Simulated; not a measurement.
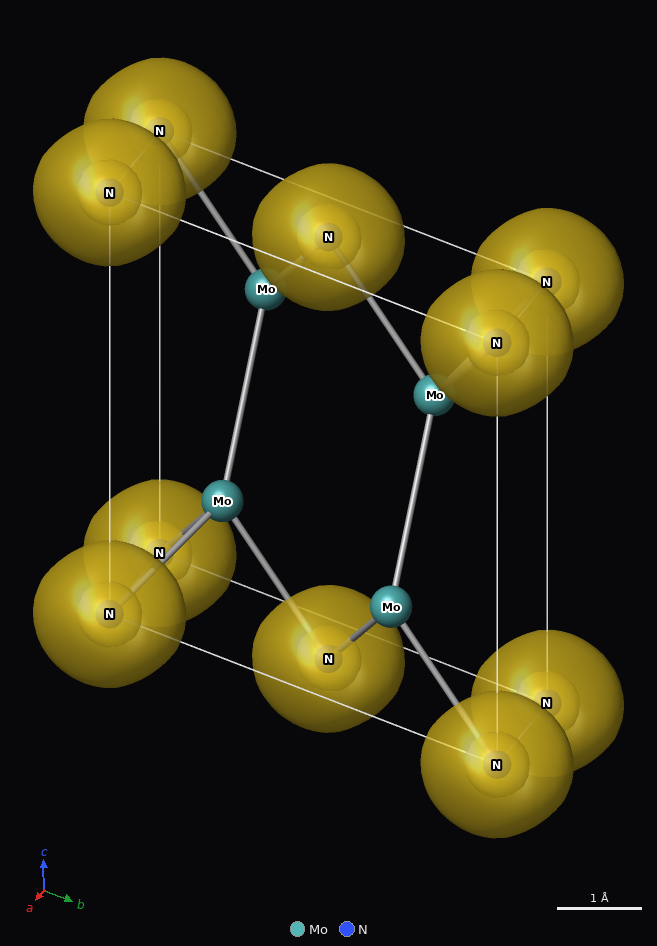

Mo₂N. Isosurface of the electron localisation function at 0.6 (yellow), seen slightly off an axis. Only the valence region is drawn (cores and ρ < 0.01 e/Å³ removed). Sticks mark near contacts.

Space group P-1; a cell that goes back to a database of computed crystals (as listed there, or changed since), not necessarily the ambient phase; not relaxed (largest force 1.5 eV/Å); computed pressure about 5 GPa in this cell; computed without spin polarisation.

The calculation used an electronic-structure code, DFT PBEsol, scalar-relativistic, plane waves, PAW.

Core electrons are frozen (PAW), and the valence fields are smoothed inside the atomic spheres.

```yaml
crystal:
  lattice:
    - [-1.43705, 2.48905, 0.00000]
    - [-4.31116, -2.48905, 0.00000]
    - [1.43705, 0.82968, 4.92513]
  atoms:
    - { symbol: Mo, position: [0.53479, 0.77806, 0.72979] }
    - { symbol: Mo, position: [0.03479, 0.27806, 0.72979] }
    - { symbol: Mo, position: [0.46521, 0.22194, 0.27021] }
    - { symbol: Mo, position: [0.96521, 0.72194, 0.27021] }
    - { symbol: N, position: [0.50000, 0.50000, 0.00000] }
    - { symbol: N, position: [0.00000, 0.00000, 0.00000] }
```

**Identify the bonds, lone pairs and shells in this picture.**

The surface consists of two regions wrapped around N (the valence shell of each), counted in one cell of 6 atoms. Any copies at cell faces, edges or corners count once. Along the contacts the grid gives the following. Mo–N (2.00 Å): the ELF peaks at about 0.80 in the valence shell of N, 0.6 Å from its nucleus, and drops to about 0.25 between the two atoms. Mo–Mo (2.62 Å): the ELF is about 0.40 at the midpoint.

The PBEsol single point behind this (6 atoms in its input) needed 31 s of wall time on 2 threads of Intel Xeon 6975P-C (Granite Rapids), with a peak memory of 1.5 GiB. Command: `dft run input.yaml --threads 2 --pin off --max-ram 5120MiB --backend cpu --events-out ev --progress --plain --runs-dir out`. The host was shared, so the time is rough. The program was a development build.
